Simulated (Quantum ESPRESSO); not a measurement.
# Run report: Ta$_{2}$O$_{5}$, band-structure run (part 3 of 3)

The same run, continued: Ta$_{2}$O$_{5}$ (Pmmm, 7 atoms in the cell); Kohn-Sham DFT of a periodic cell, PBEsol, GBRV 1.5 PBEsol, no spin polarisation (Quantum ESPRESSO 7.5); cutoff 761.92 eV, 7×7×5 k-mesh, fermi-dirac of 0.05 eV. The structure derives from an entry of the Crystallography Open Database.

Geometry of the input (Å; fractional positions):
```
3.6770  0.0000  0.0000
0.0000  3.8970  0.0000
0.0000  0.0000  6.2170
Ta 0.0000  0.0000  0.0000
Ta 0.5000  0.0000  0.5000
O  0.0000  0.5000  0.0000
O  0.5000  0.0000  0.0000
O  0.5000  0.5000  0.5000
O  0.0000  0.0000  0.6810
O  0.0000  0.0000  0.3190
```

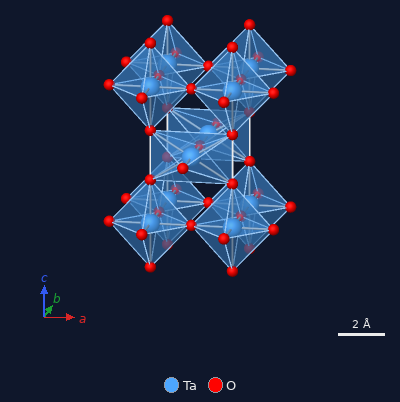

**Figure 1.** The structure (polyhedral view of the cell of the calculation, seen slightly off an axis; polyhedra are completed across the faces of the cell). An atom can appear more than once, as a periodic image.

What the program printed, continued:
```
   -61.0401 -58.3681 -27.5808 -27.4111 -27.3342 -25.5193 -25.1821 -24.9503
    -9.1339  -8.7139  -8.2785  -7.5049  -6.4176   1.7479   2.0122   2.0330
     2.9269   3.4646   3.7287   4.0603   4.6040   4.7608   5.4521   5.7417
     5.8236   6.7155   8.1445   9.0162  10.0010  12.2990  12.4126  13.0913
    14.5416  15.0226  16.3588  16.7604  17.6916  18.1547

     the Fermi energy is     9.2069 ev

!    total energy              =    -445.21714541 Ry
     estimated scf accuracy    <          4.9E-10 Ry
     smearing contrib. (-TS)   =      -0.00012002 Ry
     internal energy E=F+TS    =    -445.21702539 Ry

     The total energy is F=E-TS. E is the sum of the following terms:
     one-electron contribution =    -145.17595243 Ry
     hartree contribution      =      98.36546684 Ry
     xc contribution           =    -119.95917557 Ry
     ewald contribution        =    -278.44736423 Ry

     convergence has been achieved in  14 iterations

     negative rho (up, down):  1.995E-01 0.000E+00

     Forces acting on atoms (cartesian axes, Ry/au):

     atom    1 type  1   force =     0.00000000    0.00000000    0.00000000
     atom    2 type  1   force =     0.00000000    0.00000000    0.00000000
     atom    3 type  2   force =     0.00000000    0.00000000    0.00000000
     atom    4 type  2   force =     0.00000000    0.00000000    0.00000000
     atom    5 type  2   force =     0.00000000    0.00000000    0.00000000
     atom    6 type  2   force =     0.00000000    0.00000000   -0.03346728
     atom    7 type  2   force =     0.00000000    0.00000000    0.03346728

     Total force =     0.047330     Total SCF correction =     0.000024

     Computing stress (Cartesian axis) and pressure

     negative rho (up, down):  1.995E-01 0.000E+00
          total   stress  (Ry/bohr**3)                   (kbar)     P=       34.34
   0.00027732   0.00000000   0.00000000           40.80        0.00        0.00
   0.00000000  -0.00039794   0.00000000            0.00      -58.54        0.00
   0.00000000   0.00000000   0.00082087            0.00        0.00      120.75

=------------------------------------------------------------------------------=
   JOB DONE.
=------------------------------------------------------------------------------=
```

Key numbers:

| quantity | value |
| --- | --- |
| outcome | converged |
| space group (tolerance 0.01 Å) | Pmmm (47) |
| electrons treated | 56 |
| free energy | −6057.4879 eV |
| Fermi energy | 9.207 eV |
| gap on the k-point mesh | 0.33 eV |
| gap on the band path | 0.18 eV |
| pressure | 3.43 GPa |
| largest force (length of the vector) | 0.860 eV/Å |
| hardware | 2 threads of Intel Xeon (Granite Rapids), 192 GiB of memory available, shared host |
| wall time | 1.8 min (CPU time 3.6 min) |
| peak memory | 0.9 GiB |

Remarks:

Notes on the run: negative rho. Spin–orbit coupling is left out, which matters for Ta.
